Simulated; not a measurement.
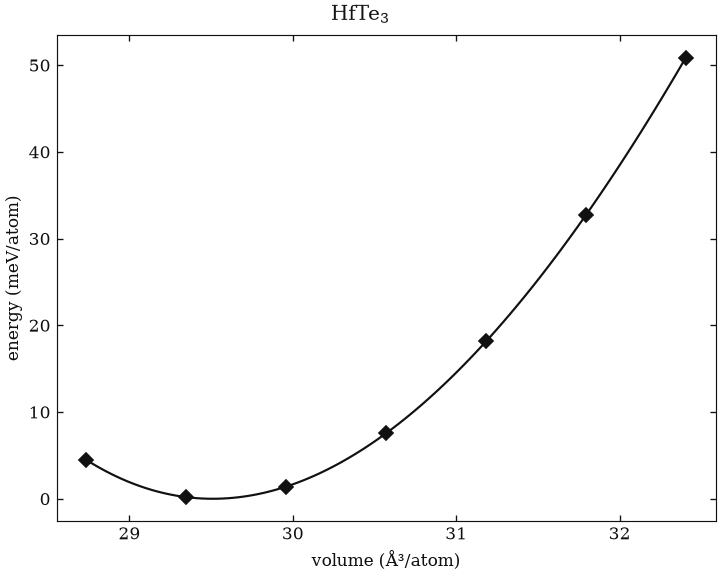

The plot gives the computed energy against volume for HfTe₃, space group P2_1/m (No. 11).

Structure:
```cif
data_structure
_symmetry_space_group_name_H-M 'P 1'
_symmetry_Int_Tables_number 1
_cell_length_a 5.9468
_cell_length_b 3.9845
_cell_length_c 10.4187
_cell_angle_alpha 90.000
_cell_angle_beta 97.828
_cell_angle_gamma 90.000
_cell_volume 244.57
loop_
_atom_site_label
_atom_site_type_symbol
_atom_site_fract_x
_atom_site_fract_y
_atom_site_fract_z
_atom_site_occupancy
Hf1 Hf 0.71275 0.25000 0.84097 1
Hf2 Hf 0.28725 0.75000 0.15903 1
Te1 Te 0.09764 0.25000 0.32667 1
Te2 Te 0.90236 0.75000 0.67333 1
Te3 Te 0.23738 0.25000 0.95047 1
Te4 Te 0.76262 0.75000 0.04953 1
Te5 Te 0.56135 0.25000 0.32003 1
Te6 Te 0.43865 0.75000 0.67997 1
```

Calculation: plane-wave DFT, no spin polarisation; energies at scaled volumes of the given cell, shape and fractions fixed, counted from the fit's minimum, third-order Birch-Murnaghan fit. Level: PBEsol.

k mesh 5×7×3; occupations Fermi–Dirac; smearing width 0.05 eV; potentials built-in PAW; wave cutoff 420 eV; density cutoff 1680 eV.

From this curve and the settings, what does the calculation give for the pressure at the same points?

The pressure falls from 1.89 GPa at volume 28.74 Å³/atom to −5.19 GPa at 32.41 Å³/atom, and changes sign near 29.51 Å³/atom.

```
volume (Å³/atom)  pressure (GPa)
           28.74            1.89
           29.35            0.37
           29.96           -0.99
           30.57           -2.21
           31.18           -3.31
           31.79           -4.30
           32.41           -5.19
```

Keep in mind: the atomic fractions, and in a volume scan the shape, are frozen while scaling, which makes layered, chain and framework solids too stiff.

Time and hardware: the PBEsol equation of state behind this (8 atoms in its input) took 68 s of wall time on 4 threads of Arm Neoverse V2. The host was shared, and the program was a development build.
